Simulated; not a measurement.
This input was run:

```
crystal:
  lattice:
    - [3.875327, 0.0, 0.0]
    - [0.0, 3.875327, 0.0]
    - [0.0, 0.0, 3.875327]
  atoms:
    - { symbol: La, position: [0.5, 0.5, 0.5] }
    - { symbol: Ag, position: [0.0, 0.0, 0.0] }
  symmetry: { tolerance: 0.0003 }
kpoints:
  mp_grid: { grid: [7, 7, 7], shift: [0, 0, 0] }
  band_path:
    path:
      - [0.0, 0.0, 0.0]
      - [0.0, 0.5, 0.0]
      - [0.5, 0.5, 0.0]
      - [0.0, 0.0, 0.0]
      - [0.5, 0.5, 0.5]
      - [0.0, 0.5, 0.0]
      - [0.5, 0.5, 0.5]
      - [0.5, 0.5, 0.0]
    npoints: 8
magnetization:
  spin_polarized: false
scf:
  occupations: { method: methfessel_paxton, width: 0.0146 }
  lower_state_search: "off"
  max_iter: 200
hamiltonian:
  pseudopotentials: { kind: paw }
  xc: pbe
basis:
  ecutwfc: 420
  fft_grid_basis: typed
output:
  forces: true
  stress: true
  eigenvalues: true
  bader: true
  populations: true
  elf: true
  write_potential: true
  volumetric_format: npy
  dos:
    e_range: [-12, 8]
    de: 0.05
    projected: { site_lists: { Ag: [Ag], La: [La] } }
checkpoint:
  read: saved_state
```

What will the band structure and density of states look like? The path is Γ–X–M–Γ–R–X–R–M.

A metal: 2 bands cross the Fermi level along this path. Bands cross the Fermi level on every line of the path. At Γ the nearest levels lie 4.47 eV below and 0.16 eV above the Fermi level. The density of states at the Fermi level is about 2.3 per eV and cell (mean within 0.25 eV), or 1.1 per atom.

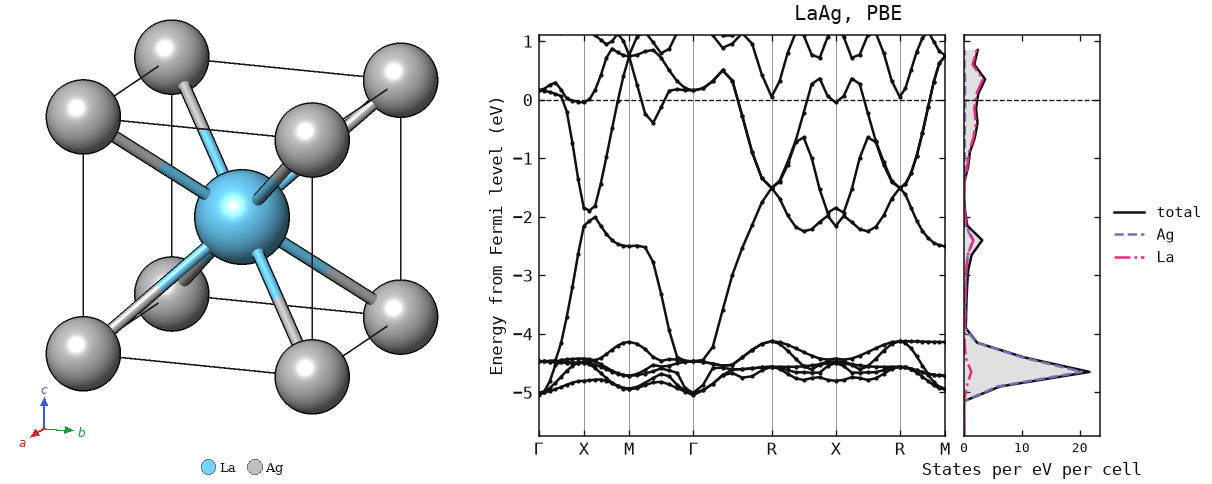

Band structure and density of states, beside the structure. Energies are counted from the Fermi level. The path runs straight from each named point to the next. The partial curves are projected on Löwdin-orthogonalised atomic shells.

Simulated data, not a measurement (program: the program).

Run time: the run behind this (2 atoms in its input) took 11 s of wall time on one thread (processor not recorded). The program was a development build.
